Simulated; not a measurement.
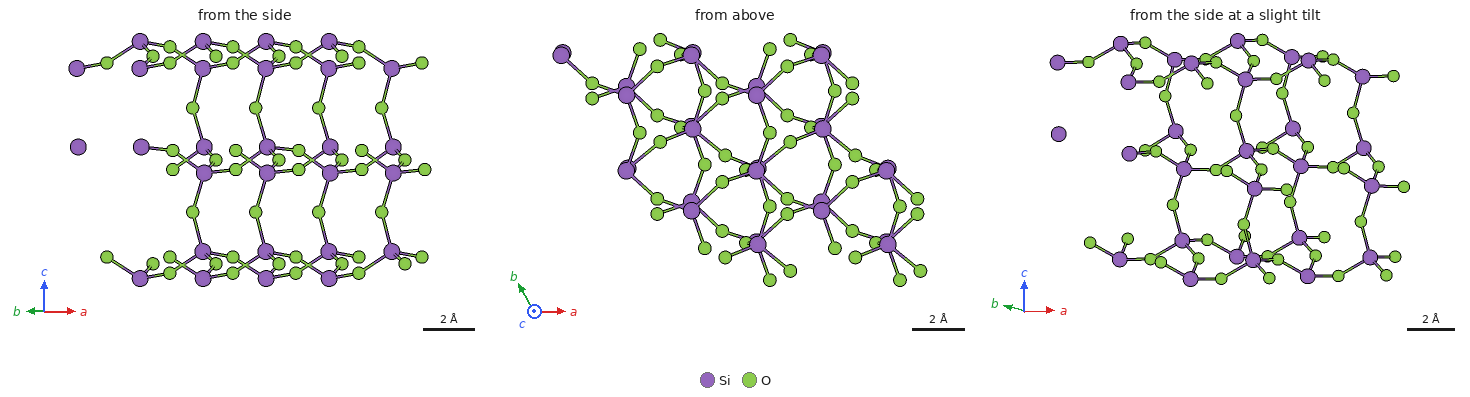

A ball-and-stick picture of a periodic slab, seen from the side, from above and from the side at a slight tilt. The surface normal points up in side views; the vacuum is left out. 2×2 cells are drawn in the plane, with atoms at the edges repeated.

The cell holds 6 Si, 11 O. The slab was cut from bulk SiO2 (I-42d).

Name the terminations.

Answer. The top face ends in O and Si, the bottom face in O and Si. The two faces are alike.

What is its extent along the surface normal?

Answer. About 9 Å from the lowest to the highest atom.

Index the surface.

Answer. (1 0 1).

The initial geometry was a structure based on an entry of the Crystallography Open Database, from which, or from its relaxed cell, a slab was cut. The atoms were relaxed in a fixed cell with DFT PBE, scalar-relativistic, plane waves, PAW.

The PBE relaxation behind this (17 atoms in its input) needed 6.9 min on 2 threads of Arm Neoverse V1, with a peak memory of 1.1 GiB. The host was shared with other jobs. The program was a development build.
